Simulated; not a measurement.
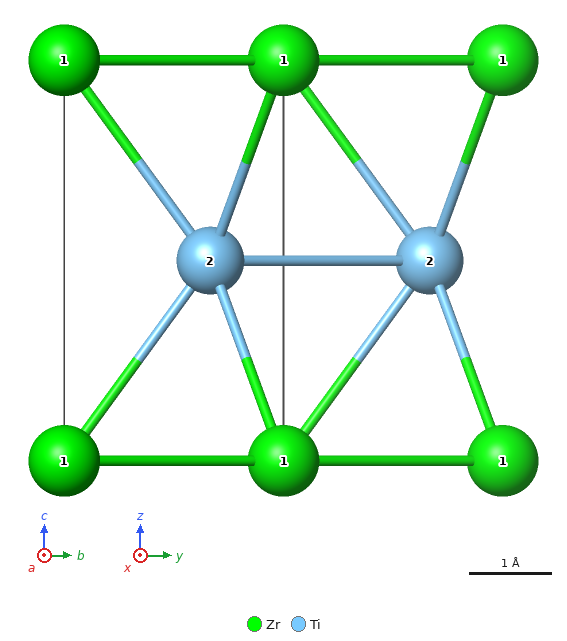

Energy scan for solid ZrTi (P-6m2), in which the cell is strained along z alone, with the atoms kept at their fractional coordinates. x, y and z are the Cartesian axes of the input. The picture shows the reference cell. Style: ball-and-stick. Shown: the cell of the calculation, repeated 3 × 2 × 1 with one cell outlined, along the a axis.

Method: DFT PBEsol, scalar-relativistic, plane waves, PAW. Settings: plane-wave cutoff 420 eV; k-point mesh 18 × 18 × 10; occupations gaussian; smearing width 0.15 eV; no spin polarisation. Energies (free energies at the smearing named) are counted from the cell as listed in its source, which wasn't relaxed.

Input
```yaml
crystal:
  lattice:
    - [3.1089941869, 0.0, 0.0]
    - [-1.5544970934, 2.6924679461, 0.0]
    - [0.0, 0.0, 4.920467]
  atoms:
    - { symbol: Zr, position: [0.0, 0.0, 0.0] }
    - { symbol: Ti, position: [0.3333333333, 0.6666666667, 0.5] }
basis:
  ecutwfc: 420
kpoints:
  mp_grid: { grid: [18, 18, 10] }
hamiltonian:
  xc: pbesol
scf:
  occupations: { method: gaussian, width: 0.15 }
output:
  forces: true
  stress: true
  eigenvalues: true
```

Question: Give the energy at each point (the strain: −0.020, −0.015, −0.010, 0.000, 0.005, 0.010, 0.015, 0.020).

Answer:
```
strain  E − E(ref) (meV/atom)
−0.020                   −7.3
−0.015                   −6.3
−0.010                   −4.7
 0.000                    0.0
 0.005                    3.1
 0.010                    6.7
 0.015                   10.8
 0.020                   15.3
```

The lowest computed point lies at the strain −0.02 (−7.3 meV/atom). The energy is still falling at the end of the range, so the minimum along this coordinate lies there or beyond. The unrelaxed reference is under a pressure of −4.4 GPa, which tilts the curve. The distortion keeps the space group P-6m2. At the strain −0.02 the cell of the drawing goes c 4.920 → 4.822 Å.

Cost: 8 of the runs behind this (PBEsol single point; inputs of 2 atoms) took 12 to 15 s of wall time each (median 13 s), on one thread (processor not recorded). The program was a development build.
